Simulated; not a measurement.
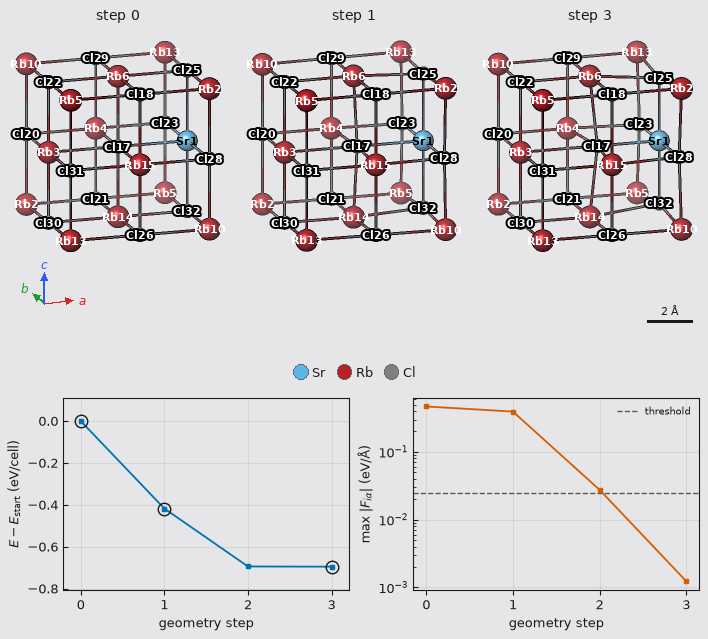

Frames of a relaxation of a defect cell of composition Rb15SrCl16, marked on the history of the run. A ball-and-stick model of the atoms within 5.8 Å of the atom that moves most (axes of the conventional cell (2 times the calculation's cell) (origin shifted)), seen slightly off an axis. Lengths and directions refer to the drawn axes.

Case: Sr on a Rb site (a), charge +0, atoms relaxed at the host's cell.

All numbers below come from DFT PBEsol, scalar-relativistic, plane waves, PAW.

The input:
```yaml
crystal:
  lattice:
    - [-6.540294645, 6.540294645, -6.540294645]
    - [6.540294645, -6.540294645, -6.540294645]
    - [-6.540294645, -6.540294645, 6.540294645]
  atoms:
    - { symbol: Sr, position: [0.5, 0.25, 0.25], spin: 0.143 }
    - { symbol: Rb, position: [0.25, 0.25, 0.5] }
    - { symbol: Rb, position: [0.0, 0.25, 0.75] }
    - { symbol: Rb, position: [0.75, 0.0, 0.25] }
    - { symbol: Rb, position: [0.75, 0.25, 0.0] }
    - { symbol: Rb, position: [0.5, 0.0, 0.5] }
    - { symbol: Rb, position: [0.25, 0.0, 0.75] }
    - { symbol: Rb, position: [0.0, 0.75, 0.25] }
    - { symbol: Rb, position: [1.0, 1.0, 1.0] }
    - { symbol: Rb, position: [0.75, 0.75, 0.5] }
    - { symbol: Rb, position: [0.5, 0.75, 0.75] }
    - { symbol: Rb, position: [0.25, 0.5, 0.25] }
    - { symbol: Rb, position: [0.25, 0.75, 0.0] }
    - { symbol: Rb, position: [0.0, 0.5, 0.5] }
    - { symbol: Rb, position: [0.75, 0.5, 0.75] }
    - { symbol: Rb, position: [0.5, 0.5, 0.0] }
    - { symbol: Cl, position: [0.75, 0.25, 0.5], spin: 0.143 }
    - { symbol: Cl, position: [0.5, 0.25, 0.75] }
    - { symbol: Cl, position: [0.25, 0.25, 0.0], spin: 0.143 }
    - { symbol: Cl, position: [0.0, 0.0, 0.5] }
    - { symbol: Cl, position: [0.0, 0.25, 0.25] }
    - { symbol: Cl, position: [0.75, 0.0, 0.75] }
    - { symbol: Cl, position: [0.5, 0.0, 0.0], spin: 0.143 }
    - { symbol: Cl, position: [0.25, 0.75, 0.5] }
    - { symbol: Cl, position: [0.25, 0.0, 0.25], spin: 0.143 }
    - { symbol: Cl, position: [0.0, 0.75, 0.75] }
    - { symbol: Cl, position: [0.75, 0.75, 0.0] }
    - { symbol: Cl, position: [0.5, 0.5, 0.5], spin: 0.143 }
    - { symbol: Cl, position: [0.5, 0.75, 0.25] }
    - { symbol: Cl, position: [0.25, 0.5, 0.75] }
    - { symbol: Cl, position: [0.0, 0.5, 0.0] }
    - { symbol: Cl, position: [0.75, 0.5, 0.25], spin: 0.143 }
  host:
    lattice:
      - [0.0, 3.2701473225, 3.2701473225]
      - [3.2701473225, 0.0, 3.2701473225]
      - [3.2701473225, 3.2701473225, 0.0]
    atoms:
      - { symbol: Rb, position: [0.0, 0.0, 0.0] }
      - { symbol: Cl, position: [0.5, 0.5, 0.5] }
basis:
  ecutwfc: 420
  xc_grid: 2
kpoints:
  mp_grid: { grid: [2, 2, 2], shift: [0.5, 0.5, 0.5] }
hamiltonian:
  xc: pbesol
scf:
  occupations: { method: gaussian, width: 0.01 }
output:
  forces: true
  stress: false
  eigenvalues: true
  populations: true
  charged_corrections:
    defect_position: [0.5, 0.25, 0.25]
    epsilon: [[5.3665, 0.0, 0.0], [0.0, 5.3665, 0.0], [0.0, 0.0, 5.3665]]
magnetization:
  spin_polarized: true
relax:
  adjacent_minimum: "off"
  f_tol: 0.025
  max_steps: 45
```

Command:
```bash
dft run input.yaml --threads 4 --pin off --max-ram 6144MiB --backend cpu --events-out ev --progress --plain --runs-dir out
```

Describe the path.

Answer. The largest moves, 0.35 Å, are those of Cl17, Cl19, Cl23, Cl25, Cl28 and Cl32. Cl17 goes along +a. By element the largest moves are Cl 0.35 Å, Rb 0.01 Å. Sr stays in place. The cell doesn't change. Among the contacts that change: Sr1–Cl17 3.270 → 2.919 Å, Rb3–Cl17 3.270 → 3.622 Å, Rb10–Cl28 3.270 → 3.298 Å, Rb10–Cl20 3.270 → 3.262 Å. Among the angles between lasting bonds that change: Rb4–Cl17–Rb15 180.0° → 167.5°, Rb3–Cl17–Rb4 90.0° → 83.7°, Sr1–Cl17–Rb4 90.0° → 96.3°. Over 3 geometry steps the energy falls by 0.695 eV per cell of the calculation. The largest force component goes from 0.47 to 0.0012 eV/Å. The run took 76 s on 4 threads of Arm Neoverse V1 (shared host), peak memory 3.1 GiB. From step 0 to 1: Cl atoms move most (0.15 Å), energy −0.417 eV per cell of the calculation. From step 1 to 3: Cl atoms move most (0.20 Å), energy −0.277 eV per cell of the calculation.
